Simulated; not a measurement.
## Band-structure calculation, with input and output: HgSe

System: HgSe (F-43m, 2 atoms in the cell).
Method: DFT, PBE, PAW with the program's default frozen-core files, scalar-relativistic, no spin polarisation.

The structure derives from an entry of the Crystallography Open Database. It belongs to a series of runs on one base structure; here: PAW files in place of LAPW. Figures and captions count atoms from 1; the log counts them from 0 in places.

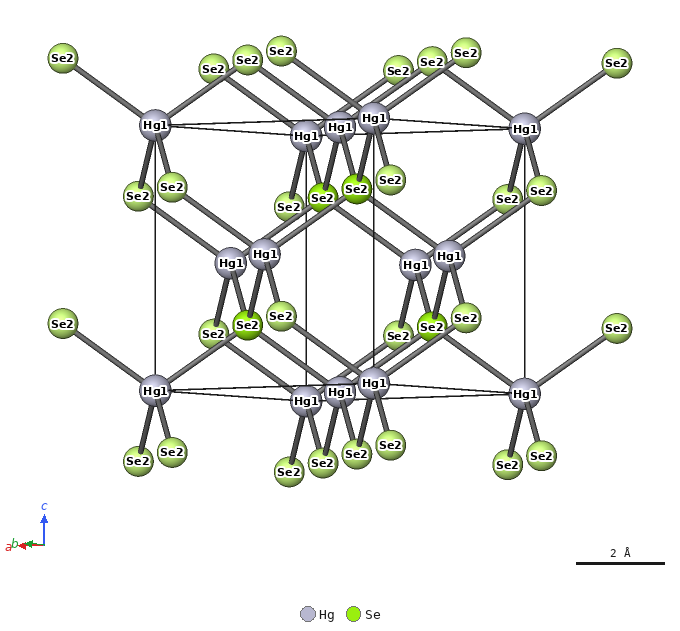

Figure 1. The structure as given in the input (ball-and-stick view of the cell 4 times as large as that of the calculation, set on its symmetry axes, seen at an oblique angle; neighbours outside the cell are drawn fainter; atoms are numbered from 1 in the order of the input). Near neighbours in the crystal (not all of them lie inside the picture): Hg has 4 Se at 2.63 Å; Se has 4 Hg at 2.63 Å.

The input:
```yaml
crystal:
  lattice:
    - [0.0, 3.036, 3.036]
    - [3.036, 0.0, 3.036]
    - [3.036, 3.036, 0.0]
  atoms:
    - { symbol: Hg, position: [0.0, 0.0, 0.0] }
    - { symbol: Se, position: [0.75, 0.75, 0.75] }
kpoints:
  mp_grid: { grid: [8, 8, 8] }
  band_path:
    path:
      - [0.0, 0.0, 0.0]
      - [-0.5, -0.5, 0.0]
      - [-0.375, -0.375, 0.25]
      - [-0.375, 0.0, 0.375]
      - [0.0, 0.0, 0.0]
      - [0.0, 0.0, 0.5]
      - [-0.5, -0.25, 0.25]
      - [-0.5, -0.5, 0.0]
    npoints: 14
scf:
  occupations: { method: fermi_dirac, width: 0.01 }
hamiltonian:
  xc: pbe
  pseudopotentials: { kind: paw }
output:
  forces: true
  stress: true
  eigenvalues: true
  efg: { contact_densities: true }
  populations: true
  bader: true
  dos: { projected: true, de: 0.2, e_range: [-14, 8] }
  write_density: true
  write_potential: true
  elf: true
  volumetric_format: npy
```

Launch command:
```bash
dft run input.yaml --threads 1 --pin off --max-ram 3072MiB --backend cpu --events-out ev --progress --plain --runs-dir out
```

Output:
```
Hg: output.efg is read without spin–orbit coupling, which moves field gradients at and beside such atoms by some per cent and up to a factor of two; PAW files take it under magnetization.noncollinear and magnetization.spin_orbit
Engine: dft, aarch64-unknown-linux-gnu
Pseudopotentials: kind: paw
Pseudopotential: Hg, paw, valence charge 20, recommended cutoff 420 eV (normal), Hg.paw
Pseudopotential: Se, paw, valence charge 16, recommended cutoff 420 eV (normal), Se.paw
Functional definition: PBE
  parameter kappa = 0.804
  parameter beta = 0.06672455060314922
  exchange = pbe_x(kappa = kappa, mu = beta*pi^2/3)
  correlation = pbe_c(beta = beta)
Crystal: 2 atoms, lattice volume = 55.967 Å³
Basis set: ecut = 420 eV, 1067 PW (Γ), exchange–correlation on 60×60×60 points (8 copies of the dense FFT grid, shifted against one another)
Bands: 22, of which v1, the nominal top of the filled ones, is band 18 counted from 1 (17 counted from 0)
Symmetry: 24 space group operations
Space group: F-43m (ITA 216), of the structure as read, at distance tolerance 3.8e-5 Å
k-points: 29 of 512 (time reversal used)
Non-local potential: Hg, projectors of the file, l = 0: 3, l = 1: 2, l = 2: 2, l = 3: 1
Non-local potential: Se, projectors of the file, l = 0: 2, l = 1: 2, l = 2: 3, l = 3: 1
PAW form: soft (Blöchl's): semilocal exchange-correlation on the pseudo side does not see the compensation charge
PAW one-centre angular grid: Hg, 590 points (default); XC on 64 Gauss nodes
PAW one-centre angular grid: Se, 590 points (default); XC on 64 Gauss nodes
Initial density: superposition of atomic densities (neutral atoms: chi_scale 0, normalization atom), corrected by the library's trained network
Initial wavefunctions: pseudopotential atomic-orbital guess
Functional: x = pbe(κ = 0.804, μ = 0.2195149727645171), c = pbe(β = 0.06672455060314922)
SCF iter   1: F=—  HF=-19282.882449 eV  |F-HF|=—  |Δ(HF+E_count)|=         —  Δρ=1.24e-3  dr2=1.50e-3  ethr=1.77e-3  ⟨swp⟩=6.0  Hψ=2816  notcnv=0
preconditioner: auto → none  [insulator: Δε(μ)=0.616 eV  Ē_g=11.344 eV  σ=0.010 eV  W_gap=0.66  n_scr=14 (ndim 8)  ℏωp=21.1 eV  f_vac=0.192  D(μ)=0.26/eV (n_scr^D=0)  ε∞_Penn≈4.4]
SCF iter   2: F=—  HF=-19282.883183 eV  |F-HF|=—  |Δ(HF+E_count)|=   7.34e-4  Δρ=4.97e-4  dr2=1.43e-4  ethr=4.16e-6  ⟨swp⟩=2.1  Hψ=1249  notcnv=0
SCF iter   3: F=—  HF=-19282.883236 eV  |F-HF|=—  |Δ(HF+E_count)|=   5.30e-5  Δρ=2.41e-4  dr2=3.16e-5  ethr=3.96e-7  ⟨swp⟩=2.1  Hψ=1165  notcnv=0
SCF iter   4: F=—  HF=-19282.883268 eV  |F-HF|=—  |Δ(HF+E_count)|=   3.23e-5  Δρ=8.20e-5  dr2=3.89e-6  ethr=8.77e-8  ⟨swp⟩=2.0  Hψ=956  notcnv=0
SCF iter   5: F=—  HF=-19282.883276 eV  |F-HF|=—  |Δ(HF+E_count)|=   7.59e-6  Δρ=1.50e-5  dr2=1.03e-7  ethr=1.08e-8  ⟨swp⟩=2.0  Hψ=900  notcnv=0
SCF iter   6: F=-19282.883276 eV  HF=-19282.883276 eV  |F-HF|=2.42e-8  |Δ(HF+E_count)|=   3.18e-7  Δρ=4.39e-6  dr2=7.10e-9  ethr=2.78e-10  ⟨swp⟩=9.0  Hψ=4202  notcnv=0
SCF 1 converged in 6 iterations: F = -19282.883276 eV  dr2 = 7.10e-9
  greatest PAW one-centre occupation: 1.000 electrons in one spin orbital (limit 2), on the Hg atom at site 0 (counted from 0), in its partial waves of l = 0
NSCF: frozen V_eff on 99 k-points
SCF converged after 6 iterations
Free energy (F): -19282.883276 eV
Harris-Foulkes:  -19282.883276 eV  (|F-HF|=2.42e-8)
Internal energy: -19282.883202 eV  (E = F + TS)
E sigma→0 (E₀):  -19282.883239 eV
Entropy (-TS):   -0.000075 eV (-0.037 meV/atom)
Fermi energy:    8.956839 eV
--- Per-component energies (eV) ---
  E_band       = -868.124900
  E_kinetic    = 722.520125
  E_local      = -5769.400340  (includes V_loc(G=0)·N_el)
  E_nonlocal   = -522.638064
  E_hartree    = 2641.815811
  E_xc         = -324.652288
  E_vxc        = -360.535704  (∫ρ·V_xc dr)
  E_paw        = -11855.641212  (= ΣΔE_a)
  E_vpaw       = -221.703647  (= ΣTr[D̂ρ^β])
  E_aug_tail   = 0.000345  (compensation charges beyond the density's cutoff)
  E_ewald      = -4174.887579
  E_smearing   = -0.000075  (= −TS)
  E_closure    = 0.000000  (closes the sum)
  Σ components = -19282.883276   (vs F -19282.883276, Δ=0.00e0)
--- Forces (eV/Å), atoms counted from 1 ---
  atom   1  Hg    -0.00000000     0.00000000     0.00000000
  atom   2  Se     0.00000000     0.00000000    -0.00000000
  max |Σ_I F_I| component: 1.85e-17 eV/Å
--- Stress (GPa, compression-positive) ---
        4.910928      -0.000000      -0.000000
       -0.000000       4.910928       0.000000
       -0.000000       0.000000       4.910928
  P = ⅓ Tr σ = 4.9109 GPa (49.109 kbar)
--- PAW observables at the nuclei: V_zz in 10²¹ V/m², potentials from the cell's mean, atoms counted from 1 ---
  atom   1  Hg V_zz =    -0.000000   η = 0.0000   by run symmetry: forbidden
            electrostatic potential = -16788.779170 V   contact ρ = 14129203.877188 e/Å³
  atom   2  Se V_zz =    +0.000000   η = 0.0000   by run symmetry: forbidden
            electrostatic potential = -4711.354409 V   contact ρ = 262884.902385 e/Å³
--- Band table (eV; the first three rows and the last of 29) ---
  k-point 0: bands = ["-105.5362", "-54.0072", "-54.0072", "-54.0072", "-38.5706", "-38.5706", "-38.5706", "-38.5671", "-38.5671", "-4.5499", "1.7513", "1.7513", "1.7513", "2.5048", "2.5048", "8.0235", "8.9499", "8.9499", "8.9499", "14.4434", "14.4434", "14.4434"]
  k-point 1: bands = ["-105.5362", "-54.0072", "-54.0072", "-54.0072", "-38.5706", "-38.5706", "-38.5706", "-38.5671", "-38.5671", "-4.4825", "1.7799", "1.7822", "1.7822", "2.5023", "2.5023", "7.1036", "8.7895", "8.7895", "9.5709", "14.1045", "14.6615", "14.6615"]
  k-point 2: bands = ["-105.5362", "-54.0074", "-54.0072", "-54.0072", "-38.5707", "-38.5706", "-38.5706", "-38.5671", "-38.5671", "-4.3148", "1.8508", "1.8508", "1.9237", "2.5078", "2.5078", "5.6913", "8.4312", "8.4312", "10.0281", "14.3153", "15.0501", "15.0501"]
  k-point 28: bands = ["-105.5361", "-54.0075", "-54.0075", "-54.0074", "-38.5708", "-38.5707", "-38.5706", "-38.5671", "-38.5670", "-3.9030", "2.0468", "2.1545", "2.4219", "2.4496", "3.1311", "3.6300", "6.1834", "6.5133", "12.5881", "14.0834", "15.0480", "16.4159"]
--- Löwdin populations: 2 sites ---
  site symbol       q [e]
     0     Hg     18.9280
     1     Se     16.8530
  spilling = 0.006085 (of n_electrons = 36.000000)
--- Bader charges: 2 sites ---
  site symbol  charge [e]  shift [e]
     0     Hg      0.3558     0.0019
     1     Se     -0.3558     0.0019
  estimated error of the sums over rays = 2.9e-4 e
```

File bader_charges.tsv:
```
# site	symbol	x_ang	y_ang	z_ang	partial_charge_e	electrons	volume_ang3	relative_density_drop	shared_charge_e	partial_wave_shift_e
# quadrature_error_electrons = 2.9e-4
0	Hg	0.0000	0.0000	0.0000	0.35578	79.64422	27.01	-	0.35578	0.00191
1	Se	4.5540	4.5540	4.5540	-0.35578	34.35578	28.96	-	-0.35578	0.00191
```

File dos.tsv:
```
# E-E_F[eV]	g_bin_mean(E)[states/eV]	N(E)
# format = dft-dos/2
# fermi_ev = 8.956839
# fermi_mp_grid = 8 8 8
# fermi_mp_shift = 0 0 0
# tetrahedron_fermi_ev = 8.949898
# g_bin_mean(E): the states in a bin one row spacing wide, centred on E, divided by that spacing. States that the method places at a single energy (under output.dos.method: tetrahedron, those of a tetrahedron whose four corners have one energy) are counted whole in the row whose bin holds that energy (on the edge of two bins, in the lower row). The sum of g_bin_mean over a run of rows, times the row spacing, is the number of states from half a spacing under the first of them to half a spacing over the last (a plain sum, not the trapezoid rule).
-14.000000	0.000000e0	1.800000e1
-13.800000	0.000000e0	1.800000e1
-13.600000	5.932310e-5	1.800000e1
-13.400000	5.741467e-1	1.803217e1
-13.200000	1.806463e0	1.825323e1
-13.000000	5.942335e0	1.893024e1
-12.800000	1.676996e0	2.000000e1
-12.600000	0.000000e0	2.000000e1
-12.400000	0.000000e0	2.000000e1
-12.200000	0.000000e0	2.000000e1
-12.000000	0.000000e0	2.000000e1
-11.800000	0.000000e0	2.000000e1
-11.600000	0.000000e0	2.000000e1
-11.400000	0.000000e0	2.000000e1
-11.200000	0.000000e0	2.000000e1
-11.000000	0.000000e0	2.000000e1
-10.800000	0.000000e0	2.000000e1
-10.600000	0.000000e0	2.000000e1
-10.400000	0.000000e0	2.000000e1
-10.200000	0.000000e0	2.000000e1
-10.000000	0.000000e0	2.000000e1
-9.800000	0.000000e0	2.000000e1
-9.600000	0.000000e0	2.000000e1
-9.400000	0.000000e0	2.000000e1
-9.200000	0.000000e0	2.000000e1
-9.000000	0.000000e0	2.000000e1
-8.800000	0.000000e0	2.000000e1
-8.600000	0.000000e0	2.000000e1
-8.400000	0.000000e0	2.000000e1
-8.200000	0.000000e0	2.000000e1
-8.000000	0.000000e0	2.000000e1
-7.800000	0.000000e0	2.000000e1
-7.600000	0.000000e0	2.000000e1
-7.400000	0.000000e0	2.000000e1
-7.200000	2.360788e0	2.000177e1
-7.000000	1.545250e1	2.194540e1
-6.800000	6.429338e0	2.435564e1
-6.600000	5.442564e0	2.534871e1
-6.400000	1.460018e1	2.804229e1
-6.200000	3.335457e0	2.917845e1
-6.000000	2.332751e0	2.983094e1
-5.800000	4.642804e-2	3.000000e1
-5.600000	7.283949e-4	3.000000e1
-5.400000	9.281781e-2	3.000390e1
-5.200000	2.729641e0	3.023178e1
-5.000000	1.671268e0	3.075863e1
-4.800000	1.100951e0	3.101738e1
-4.600000	7.789175e-1	3.120453e1
-4.400000	6.184702e-1	3.133862e1
-4.200000	5.444166e-1	3.145488e1
-4.000000	4.605120e-1	3.155573e1
-3.800000	3.710130e-1	3.163926e1
-3.600000	3.002239e-1	3.170456e1
-3.400000	2.698451e-1	3.176152e1
-3.200000	2.399360e-1	3.181255e1
-3.000000	2.004506e-1	3.185693e1
-2.800000	1.451388e0	3.195564e1
-2.600000	1.643502e0	3.232907e1
-2.400000	1.627154e0	3.267327e1
-2.200000	1.904786e0	3.299610e1
-2.000000	2.123509e0	3.341642e1
-1.800000	1.991128e0	3.382766e1
-1.600000	1.949948e0	3.421811e1
-1.400000	1.958232e0	3.461171e1
-1.200000	1.890060e0	3.499511e1
-1.000000	1.587970e0	3.536080e1
-0.800000	1.051285e0	3.561315e1
-0.600000	7.281879e-1	3.579302e1
-0.400000	4.360910e-1	3.590629e1
-0.200000	2.658080e-1	3.597906e1
0.000000	1.199431e-2	3.600000e1
0.200000	5.287146e-3	3.600034e1
0.400000	1.935130e-2	3.600257e1
0.600000	4.236644e-2	3.600854e1
0.800000	7.582511e-2	3.601999e1
1.000000	1.264942e-1	3.603976e1
1.200000	2.471268e-1	3.607389e1
1.400000	4.257787e-1	3.614173e1
1.600000	5.821290e-1	3.624307e1
1.800000	7.048498e-1	3.637350e1
2.000000	7.531827e-1	3.652004e1
2.200000	7.984372e-1	3.667527e1
2.400000	8.742841e-1	3.684071e1
2.600000	1.032517e0	3.702811e1
2.800000	1.691972e0	3.728232e1
3.000000	1.520823e0	3.764785e1
3.200000	9.335154e-1	3.788954e1
3.400000	4.764535e-1	3.801979e1
3.600000	3.912589e-1	3.810073e1
3.800000	4.170010e-1	3.818131e1
4.000000	4.731088e-1	3.826936e1
4.200000	5.455838e-1	3.837106e1
4.400000	6.459194e-1	3.848792e1
4.600000	8.759420e-1	3.863691e1
4.800000	1.271084e0	3.884880e1
5.000000	1.493531e0	3.913555e1
5.200000	1.580822e0	3.945187e1
5.400000	9.612643e-1	3.970641e1
5.600000	6.420291e-1	3.986399e1
5.800000	5.648684e-1	3.997592e1
6.000000	1.519403e0	4.013838e1
6.200000	2.674152e0	4.059504e1
6.400000	2.717862e0	4.114275e1
6.600000	2.142147e0	4.165834e1
6.800000	1.633963e0	4.201411e1
7.000000	1.301911e0	4.231304e1
7.200000	1.144567e0	4.254864e1
7.400000	1.064348e0	4.277003e1
7.600000	1.004587e0	4.297488e1
7.800000	1.016869e0	4.317610e1
8.000000	1.158967e0	4.340192e1
```

File populations.tsv:
```
# site	symbol	l	j	q
# orbitals = lowdin
# n_electrons = 36.000000
# spilling = 0.006085
0	Hg	0_5S	-	1.991735
0	Hg	0_6S	-	0.986441
0	Hg	1_5P	-	5.998693
0	Hg	2_5D	-	9.951092
1	Se	0_4S	-	1.929120
1	Se	1_4P	-	4.923955
1	Se	2_3D	-	9.999897
```

File rho_z.tsv:
```
# z_ang	rho[e/angstrom^3]
# format = dft-planar-average/11
# lattice	0.000000000	3.036000000	3.036000000
# lattice	3.036000000	0.000000000	3.036000000
# lattice	3.036000000	3.036000000	0.000000000
# sites	2
# site	80	0.000000000	0.000000000	0.000000000
# site	34	4.554000000	4.554000000	4.554000000
0.000000	1.256541e0
0.143118	1.182312e0
0.286237	1.034797e0
0.429355	8.421991e-1
0.572474	6.364480e-1
0.715592	4.467447e-1
0.858710	2.944004e-1
1.001829	1.897000e-1
1.144947	1.292594e-1
1.288066	9.784942e-2
1.431184	8.197510e-2
1.574303	7.665603e-2
1.717421	7.942564e-2
1.860539	8.905112e-2
2.003658	1.057810e-1
2.146776	1.293932e-1
2.289895	1.629935e-1
2.433013	2.178091e-1
2.576131	3.147198e-1
2.719250	4.836153e-1
2.862368	7.449323e-1
3.005487	1.059756e0
3.148605	1.306868e0
3.291723	1.370857e0
3.434842	1.265797e0
3.577960	1.122663e0
3.721079	1.057841e0
3.864197	1.092212e0
4.007316	1.176693e0
4.150434	1.247652e0
```

File v_z.tsv:
```
# z_ang	v_es[eV]	v_tot[eV]
# format = dft-planar-average/11
# xc	pbe
# density_cutoff_ev	1680
# datasets	Hg=:simpson_from_first_knot:soft	Se=:simpson_from_first_knot:soft
# lattice	0.000000000	3.036000000	3.036000000
# lattice	3.036000000	0.000000000	3.036000000
# lattice	3.036000000	3.036000000	0.000000000
# sites	2
# site	80	0.000000000	0.000000000	0.000000000
# site	34	4.554000000	4.554000000	4.554000000
0.000000	1.543427e0	-1.026879e1
0.143118	2.405297e0	-8.995276e0
0.286237	3.259978e0	-7.615086e0
0.429355	4.216365e0	-6.027473e0
0.572474	5.370390e0	-4.159334e0
0.715592	6.726727e0	-2.040625e0
0.858710	8.207363e0	2.191249e-1
1.001829	9.637033e0	2.384890e0
1.144947	1.080232e1	4.196927e0
1.288066	1.158082e1	5.462377e0
1.431184	1.203537e1	6.150815e0
1.574303	1.227452e1	6.428328e0
1.717421	1.232200e1	6.414595e0
1.860539	1.217097e1	6.059492e0
2.003658	1.175551e1	5.286077e0
2.146776	1.100179e1	4.082981e0
2.289895	1.003886e1	2.606044e0
2.433013	9.122258e0	1.139348e0
2.576131	8.386802e0	-1.683354e-1
2.719250	7.798484e0	-1.355609e0
2.862368	7.255848e0	-2.493758e0
3.005487	6.655155e0	-3.663435e0
3.148605	5.840889e0	-5.005832e0
3.291723	4.721460e0	-6.584626e0
3.434842	3.410738e0	-8.268966e0
3.577960	2.136518e0	-9.818073e0
3.721079	1.112329e0	-1.101882e1
3.864197	4.923604e-1	-1.172701e1
4.007316	3.796897e-1	-1.183059e1
4.150434	7.825676e-1	-1.130041e1
```

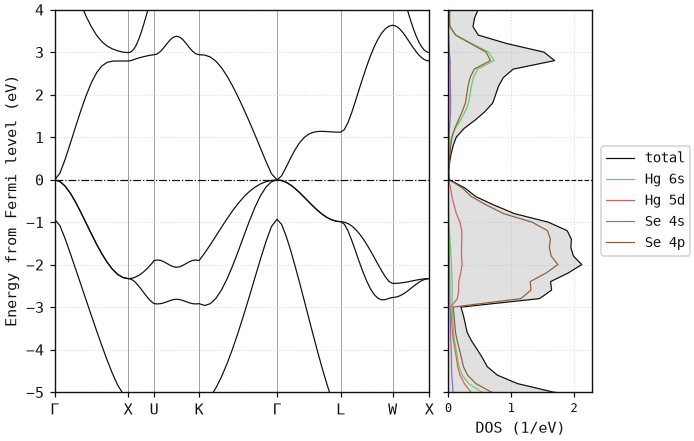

Figure 2. Band structure along Γ–X–U–K–Γ–L–W–X and density of states (projected on Löwdin-orthogonalised atomic shells), with energies from the Fermi level.

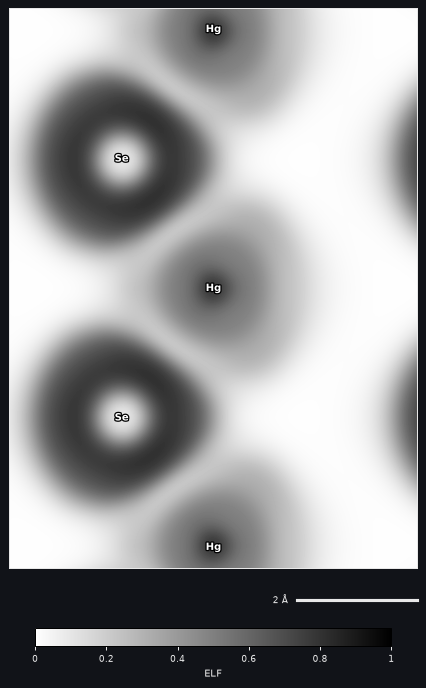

Figure 3. ELF on the (110) plane of the conventional cell. The section cuts through Hg and Se sites. Hg–Se (2.63 Å): the ELF peaks at about 0.80 in the valence shell of Se, 0.8 Å from its nucleus, and drops to about 0.20 between the two atoms. The strong features right at Hg lie inside the PAW spheres (semicore, d or f shells) and say nothing about bonding. Core electrons are frozen (PAW), so the fields are smoothed inside the atomic spheres.

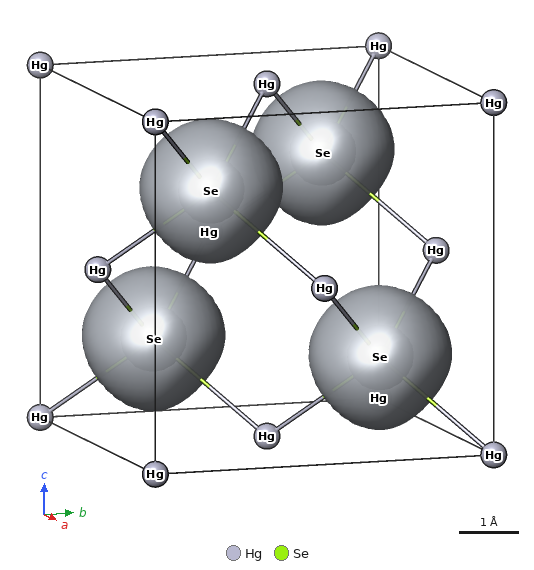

Figure 4. Isosurface of the ELF at 0.65 (grey), seen slightly off an axis. Core shells and regions of very low density are left out. Sticks mark near contacts. The outline is the cell set on symmetry axes. Along the contacts the grid gives the following. Hg–Se (2.63 Å): the ELF peaks at about 0.80 in the valence shell of Se, 0.8 Å from its nucleus, and drops to about 0.20 between the two atoms.

Key numbers:

| quantity | value |
| --- | --- |
| outcome | converged |
| space group (tolerance 0.01 Å) | F-43m (216) |
| electrons treated | 36 |
| free energy | −19282.8833 eV |
| Fermi energy | 8.957 eV |
| pressure | 4.91 GPa |
| field gradient V_zz (10²¹ V/m²) | zero at all sites |
| largest force (length of the vector) | under 0.001 eV/Å |
| hardware | 1 thread of Arm Neoverse N1, 24 GiB of memory available, shared host |
| wall time | 36 s |
| peak memory | 0.4 GiB |

Remarks:

The program warns: the field gradients leave out spin–orbit coupling. Spin–orbit coupling is left out, which matters for Hg.
